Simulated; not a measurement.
# SrMn2P2 (P-3m1): reference runs

Reference runs on SrMn2P2: the cell as given and a disturbed copy.

Program: an electronic-structure code. These are calculated values, not measurements. Logs are shortened: lines on timing, memory, paths and dates and some standing lists are left out, and cuts for length are marked.

**Experimental background.**

From “First-order transitions at the Neel temperatures of trigonal SrMn2P2 and CaMn2P2 single crystals containing corrugated-honeycomb Mn sublattices”, 2021, arxiv:2105.02394, for a bulk crystal of SrMn2P2: band gap 0.124 ± 0.003 eV (from transport).

The runs below are set against these values where they give the same quantity.

## Step 1: The structure

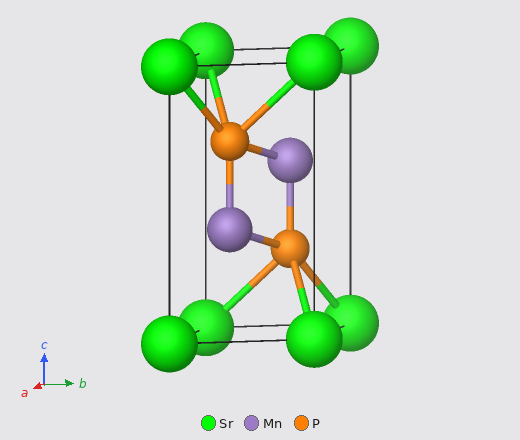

The structure, seen slightly off an axis (strontium green, manganese light purple, phosphorus orange).

The cell is a database's computed one.

## Step 2: Single point, PBE, collinear spin, ferromagnetic start

Contents of input.yaml:

```yaml
crystal:
  lattice:
    - [3.8517263772, 0.0, 0.0]
    - [-1.9258631886, 3.3356928911, 0.0]
    - [0.0, 0.0, 7.125747]
  atoms:
    - { symbol: Sr, position: [0.0, 0.0, 0.0] }
    - { symbol: Mn, position: [0.3333333333, 0.6666666667, 0.612226], spin: 4.0 }
    - { symbol: Mn, position: [0.6666666667, 0.3333333333, 0.387774], spin: 4.0 }
    - { symbol: P, position: [0.3333333333, 0.6666666667, 0.294059] }
    - { symbol: P, position: [0.6666666667, 0.3333333333, 0.705941] }
hamiltonian:
  xc: pbe
  pseudopotentials: { kind: paw }
magnetization:
  spin_polarized: true
kpoints:
  mp_grid: { grid: [8, 8, 4] }
scf:
  occupations: { method: fermi_dirac, width: 0.05 }
output:
  forces: true
  stress: true
  eigenvalues: true
```

Potentials or basis: built-in PAW.

Launch:

```console
dft run input.yaml --threads 2 --pin off --max-ram 5120MiB --backend cpu --events-out ev --progress --plain --runs-dir out
```

Output:

```text
Warning: RAYON_NUM_THREADS=2 ignored (pool sized by the plan → 2); use --threads N
Engine: dft, aarch64-unknown-linux-gnu
Pseudopotentials: kind: paw
Pseudopotential: Sr, paw, valence charge 10, recommended cutoff 420 eV (normal), Sr.paw
Pseudopotential: Mn, paw, valence charge 15, recommended cutoff 420 eV (normal), Mn.paw
Pseudopotential: P, paw, valence charge 5, recommended cutoff 420 eV (normal), P.paw
Functional definition: PBE
  parameter kappa = 0.804
  parameter beta = 0.06672455060314922
  exchange = pbe_x(kappa = kappa, mu = beta*pi^2/3)
  correlation = pbe_c(beta = beta)
Crystal: 5 atoms, lattice volume = 91.553 Å³
Basis set: ecut = 420 eV, 1811 PW (Γ), exchange–correlation on 54×54×96 points (8 copies of the dense FFT grid, shifted against one another)
Bands: 35, of which v1, the nominal top of the filled ones, is band 25 counted from 1 (24 counted from 0)
Symmetry: 12 space group operations
Space group: P-3m1 (ITA 164), of the structure as read, at distance tolerance 4.5e-5 Å
Magnetic group: BNS 164.85 (UNI 1315), of the structure as read, at distance tolerance 4.5e-5 Å
k-points: 35 of 256
Non-local potential: Sr, projectors of the file, l = 0: 3, l = 1: 2, l = 2: 2
Non-local potential: Mn, projectors of the file, l = 0: 3, l = 1: 2, l = 2: 3, l = 3: 1
Non-local potential: P, projectors of the file, l = 0: 2, l = 1: 2, l = 2: 2
PAW form: soft (Blöchl's): semilocal exchange-correlation on the pseudo side does not see the compensation charge
PAW one-centre angular grid: Sr, 110 points (default); XC on 64 Gauss nodes
PAW one-centre angular grid: Mn, 590 points (default); XC on 64 Gauss nodes
PAW one-centre angular grid: P, 110 points (default); XC on 64 Gauss nodes
Initial density: superposition of atomic densities (chi_scale 0.1, normalization cell, long waves kept (reshape's long-wave potential 0.15 eV rms))
Starting moments: Σ|m| = 8 μB on 2 of 5 sites
Initial wavefunctions: pseudopotential atomic-orbital guess
Functional: x = pbe(κ = 0.804, μ = 0.2195149727645171), c = pbe(β = 0.06672455060314922)
SCF iter   1: F=—  HF=-12858.441695 eV  |F-HF|=—  |Δ(HF+E_count)|=         —  Δρ=1.19e-1 (↑1.19e-1 ↓6.03e-2)  dr2=1.09e1  dr2_m=6.40e0  M=4.082 μB ∫|m|=4.748 μB  β_m=0.30  ethr=3.10e-3  ⟨swp⟩=9.3  Hψ=13316  notcnv=0  defer=1
Mixer restart at iter 1: flushing history
preconditioner: auto → Kerker (q_TF=auto, 2.467 Å⁻¹)  [metal: Δε(μ)=0.007 eV  Ē_g=9.447 eV  σ=0.050 eV  W_gap=0.03  n_scr=22 (ndim 8)  ℏωp=22.0 eV  f_vac=0.000  D(μ)=3.64/eV (n_scr^D=36)]
spin=Collinear: Kerker preconditioning applied to the charge; magnetization (m = ρ↑ − ρ↓) channel mixes plain (no charge-response kernel on spin).
SCF iter   2: F=—  HF=-12855.579521 eV  |F-HF|=—  |Δ(HF+E_count)|=    2.86e0  Δρ=4.73e-2 (↑4.73e-2 ↓4.70e-2)  dr2=2.88e0  dr2_m=1.70e0  M=4.633 μB ∫|m|=5.270 μB  β_m=0.42  ethr=3.10e-3  ⟨swp⟩=3.5  Hψ=4888  notcnv=0  defer=175
SCF iter   3: F=—  HF=-12855.941486 eV  |F-HF|=—  |Δ(HF+E_count)|=   3.62e-1  Δρ=3.00e-2 (↑2.46e-2 ↓3.00e-2)  dr2=6.26e-1  dr2_m=5.75e-1  M=4.451 μB ∫|m|=5.075 μB  β_m=0.60  ethr=3.10e-3  ⟨swp⟩=2.4  Hψ=3352  notcnv=0  defer=180
SCF iter   4: F=—  HF=-12856.514847 eV  |F-HF|=—  |Δ(HF+E_count)|=   5.73e-1  Δρ=6.86e-3 (↑4.59e-3 ↓6.86e-3)  dr2=2.73e-1  dr2_m=5.01e-3  M=4.224 μB ∫|m|=4.816 μB  β_m=0.80  ethr=1.25e-3  ⟨swp⟩=3.3  Hψ=4413  notcnv=0  defer=184
SCF iter   5: F=—  HF=-12856.464152 eV  |F-HF|=—  |Δ(HF+E_count)|=         —  Δρ=5.88e-3 (↑5.88e-3 ↓1.88e-3)  dr2=3.52e-2  dr2_m=4.49e-3  M=4.127 μB ∫|m|=4.689 μB  β_m=0.80  ethr=5.46e-4  ⟨swp⟩=3.0  Hψ=3914  notcnv=0  defer=186
Mixer restart at iter 5: flushing history
SCF iter   6: F=—  HF=-12856.480613 eV  |F-HF|=—  |Δ(HF+E_count)|=   1.65e-2  Δρ=4.87e-3 (↑4.87e-3 ↓9.44e-4)  dr2=2.06e-2  dr2_m=4.72e-3  M=4.219 μB ∫|m|=4.776 μB  β_m=0.64  ethr=7.05e-5  ⟨swp⟩=2.7  Hψ=5187  notcnv=0  defer=186
SCF iter   7: F=—  HF=-12856.472144 eV  |F-HF|=—  |Δ(HF+E_count)|=   8.47e-3  Δρ=8.54e-4 (↑8.54e-4 ↓8.22e-4)  dr2=2.89e-3  dr2_m=1.13e-5  M=4.176 μB ∫|m|=4.733 μB  β_m=0.82  ethr=4.12e-5  ⟨swp⟩=2.1  Hψ=4123  notcnv=0  defer=185
SCF iter   8: F=—  HF=-12856.473124 eV  |F-HF|=—  |Δ(HF+E_count)|=   9.80e-4  Δρ=6.34e-4 (↑6.34e-4 ↓2.08e-4)  dr2=4.42e-4  dr2_m=8.33e-5  M=4.196 μB ∫|m|=4.752 μB  β_m=0.91  ethr=5.78e-6  ⟨swp⟩=2.0  Hψ=3793  notcnv=0  defer=186
SCF iter   9: F=—  HF=-12856.473127 eV  |F-HF|=—  |Δ(HF+E_count)|=   3.69e-6  Δρ=2.61e-4 (↑2.61e-4 ↓8.95e-5)  dr2=1.10e-4  dr2_m=9.95e-6  M=4.194 μB ∫|m|=4.751 μB  β_m=0.95  ethr=8.83e-7  ⟨swp⟩=2.2  Hψ=3142  notcnv=0  defer=186
SCF iter  10: F=—  HF=-12856.473125 eV  |F-HF|=—  |Δ(HF+E_count)|=   2.54e-6  Δρ=2.02e-5 (↑2.02e-5 ↓1.76e-5)  dr2=2.55e-6  dr2_m=1.89e-8  M=4.193 μB ∫|m|=4.749 μB  β_m=0.98  ethr=2.19e-7  ⟨swp⟩=2.0  Hψ=3190  notcnv=0  defer=186
SCF iter  11: F=—  HF=-12856.473129 eV  |F-HF|=—  |Δ(HF+E_count)|=   4.52e-6  Δρ=2.15e-5 (↑2.15e-5 ↓6.20e-6)  dr2=1.02e-6  dr2_m=6.36e-8  M=4.193 μB ∫|m|=4.749 μB  β_m=0.98  ethr=5.11e-9  ⟨swp⟩=2.0  Hψ=3393  notcnv=0  defer=186
SCF iter  12: F=—  HF=-12856.473129 eV  |F-HF|=—  |Δ(HF+E_count)|=   7.29e-8  Δρ=7.83e-6 (↑7.83e-6 ↓2.50e-6)  dr2=1.23e-7  dr2_m=7.46e-9  M=4.193 μB ∫|m|=4.749 μB  β_m=0.94  ethr=2.05e-9  ⟨swp⟩=1.3  Hψ=2476  notcnv=0  defer=186
SCF iter  13: F=-12856.473129 eV  HF=-12856.473129 eV  |F-HF|=3.27e-11  |Δ(HF+E_count)|=   1.85e-8  Δρ=5.63e-7 (↑4.80e-7 ↓5.63e-7)  dr2=7.54e-10  dr2_m=2.67e-11  M=4.193 μB ∫|m|=4.749 μB  ethr=2.00e-10  ⟨swp⟩=12.4  Hψ=12487  notcnv=0
SCF 1 converged in 13 iterations: F = -12856.473129 eV  dr2 = 7.54e-10
SCF converged after 13 iterations
Magnetization: 4.1928 μB (27.0964 up, 22.9036 down)
Absolute magnetization: 4.7499 μB (∫|ρ↑−ρ↓|, with the PAW one-centre terms)
Spin contamination: 0.1512 ħ² per cell (⟨S²⟩ above its minimum at these occupations)
Per-site moments (μB) at R_I (Å): [(0.0037898698879086615, 1.2603832548045872), (1.997667312604706, 0.9352107376214625), (1.9976673126047053, 0.9352107376214625), (-0.08590116849913912, 0.9352107376214625), (-0.08590116849913952, 0.9352107376214625)]
Free energy (F): -12856.473129 eV
Harris-Foulkes:  -12856.473129 eV  (|F-HF|=3.27e-11)
Internal energy: -12856.444575 eV  (E = F + TS)
E sigma→0 (E₀):  -12856.458852 eV
Entropy (-TS):   -0.028555 eV (-5.711 meV/atom)
Fermi energy:    10.949260 eV
--- Per-component energies (eV) ---
  E_band       = -611.373777
  E_kinetic    = 1004.310242
  E_local      = -6413.832282  (includes V_loc(G=0)·N_el)
  E_nonlocal   = 752.645988
  E_hartree    = 2639.744547
  E_xc         = -527.096123
  E_vxc        = -579.225317  (∫ρ·V_xc dr)
  E_paw        = -6434.323266  (= ΣΔE_a)
  E_vpaw       = -654.761256  (= ΣTr[D̂ρ^β])
  E_aug_tail   = -0.000014  (compensation charges beyond the density's cutoff)
  E_ewald      = -3877.893667
  E_smearing   = -0.028555  (= −TS)
  E_closure    = -0.000000  (closes the sum)
  Σ components = -12856.473129   (vs F -12856.473129, Δ=0.00e0)
--- Forces (eV/Å), atoms counted from 1 ---
  atom   1  Sr     0.00000000     0.00000000     0.00000000
  atom   2  Mn    -0.00000000    -0.00000000    -0.06593705
  atom   3  Mn    -0.00000000     0.00000000     0.06593705
  atom   4  P      0.00000000    -0.00000000    -0.00107219
  atom   5  P      0.00000000     0.00000000     0.00107219
  max |Σ_I F_I| component: 1.39e-17 eV/Å
--- Stress (GPa, compression-positive) ---
       -0.346538       0.000000       0.000000
       -0.000000      -0.346538       0.000000
        0.000000       0.000000      -0.343346
  P = ⅓ Tr σ = -0.3455 GPa (-3.455 kbar)
--- Band table (eV; the first three rows and the last of 70) ---
  k-point 0 ↑: bands = ["-69.1762", "-69.1539", "-38.0236", "-38.0236", "-37.9639", "-37.9639", "-37.8248", "-37.7647", "-23.9779", "-6.1923", "-5.8933", "-5.8933", "-0.8906", "0.5348", "6.0164", "7.0024", "7.0024", "7.0942", "7.2881", "7.2881", "9.0655", "9.0655", "9.5937", "10.1397", "10.1397", "12.3334", "12.3334", "12.3905", "13.1830", "13.5711", "13.5711", "14.5923", "15.0631", "15.0631", "15.4048"]
  k-point 1 ↑: bands = ["-69.1762", "-69.1539", "-38.0236", "-38.0236", "-37.9639", "-37.9639", "-37.8248", "-37.7647", "-23.9779", "-6.1973", "-5.8934", "-5.8934", "-0.7513", "0.3467", "6.0922", "6.9718", "6.9718", "7.1749", "7.3204", "7.3204", "9.0984", "9.0984", "9.5951", "10.1059", "10.1059", "11.6055", "12.4114", "12.4114", "13.2379", "13.2379", "14.0776", "14.8705", "15.1128", "15.1128", "15.2885"]
  k-point 2 ↑: bands = ["-69.1762", "-69.1539", "-38.0236", "-38.0236", "-37.9639", "-37.9639", "-37.8248", "-37.7647", "-23.9778", "-6.2023", "-5.8934", "-5.8934", "-0.5437", "0.0923", "6.1610", "6.9460", "6.9460", "7.2692", "7.3481", "7.3481", "9.1326", "9.1326", "9.6018", "10.0714", "10.0714", "11.1551", "12.5637", "12.5637", "12.8989", "12.8989", "14.5444", "15.0108", "15.0889", "15.0889", "15.5559"]
  k-point 34 ↓: bands = ["-66.8650", "-66.8617", "-35.7749", "-35.7684", "-35.6815", "-35.6267", "-35.6159", "-35.5926", "-23.9302", "-6.3052", "-6.1632", "-6.0247", "0.5673", "0.7931", "6.4192", "6.5331", "7.3834", "7.4113", "8.0995", "8.1838", "9.8676", "10.3207", "10.6700", "10.7651", "11.4205", "11.8946", "11.9838", "12.5403", "12.7750", "13.5100", "14.3830", "15.0064", "16.8864", "17.1631", "17.7108"]
```

Run time: 9.3 s. Hardware: 2 threads of Arm Neoverse V2, shared host; peak memory 0.47 GiB.

Results:

| Quantity | Value |
| --- | --- |
| Free energy | -12856.4731 eV |
| Pressure | -0.3 GPa |
| Largest force | 0.066 eV/Å |
| Band gap on the k mesh | none (metal or under the smearing width) |
| Net moment | 4.19 μB per cell |
| Absolute moment | 4.75 μB per cell |
| Site moments | Sr +0.00; Mn +2.00; P -0.09 μB |

Forces on the atoms (eV/Å):
```
Sr   0.000  0.000  0.000
Mn   0.000  0.000 -0.066
Mn   0.000  0.000  0.066
P    0.000  0.000 -0.001
P    0.000  0.000  0.001
```

Caveat: only a ferromagnetic start was run, and an antiferromagnetic order may lie lower in energy.

(Part 1 of 2 ends here.)
